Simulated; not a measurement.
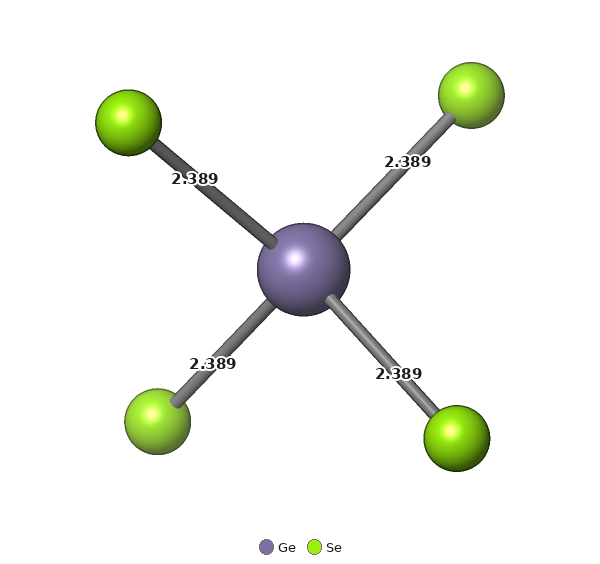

The surroundings of site Ge1 (at 0.500, 0.500, 0.000) in GeSe2 in space group I-42d, with bond lengths in Å.

Source of the atomic positions: coordinates from a relaxation with DFT PBE+D3(BJ), scalar-relativistic, plane waves, PAW.

```
Ge Se
1.0
     5.63827    0.00000    0.00000
     0.00000    5.63827    0.00000
     0.00000    0.00000    9.94369
Ge Se
4 8
Direct
  0.50000 0.50000 0.00000
  0.50000 0.00000 0.25000
  0.00000 0.00000 0.50000
  0.00000 0.50000 0.75000
  0.76161 0.25000 0.12500
  0.75000 0.73839 0.37500
  0.23839 0.75000 0.12500
  0.25000 0.26161 0.37500
  0.26161 0.75000 0.62500
  0.25000 0.23839 0.87500
  0.73839 0.25000 0.62500
  0.75000 0.76161 0.87500
```

Bond valence s = exp((R0 − d)/b), R0 fitted to published crystal structures with b = 0.37 Å; R0 in Å: Ge4+–Se 2.346.

**Calculate the bond-valence sum of Ge1 from the bonds drawn.**

4 × 0.890 = 3.56 v.u., against a formal valence of 4: underbonded (bonds long for this ion) by 0.44.

**And over the whole structure?**

```csv
site,"x, y, z",formal valence,bond-valence sum,difference
Ge1,"0.500, 0.500, 0.000",+4,3.60,-0.40
Se1,"0.762, 0.250, 0.125",−2,1.80,-0.20
```

These sums include all anions within 5 Å. The global instability index (root mean square of the differences over all atoms) is 0.28 v.u.: above 0.2, which by the usual rule of thumb marks a strained structure. Cells relaxed with PBE tend to have slightly long bonds, which lowers the sums.

Time and hardware: the PBE+D3(BJ) cell relaxation behind this (6 atoms in its input) took 3.3 min of wall time on one thread (processor not recorded). The program was a development build.
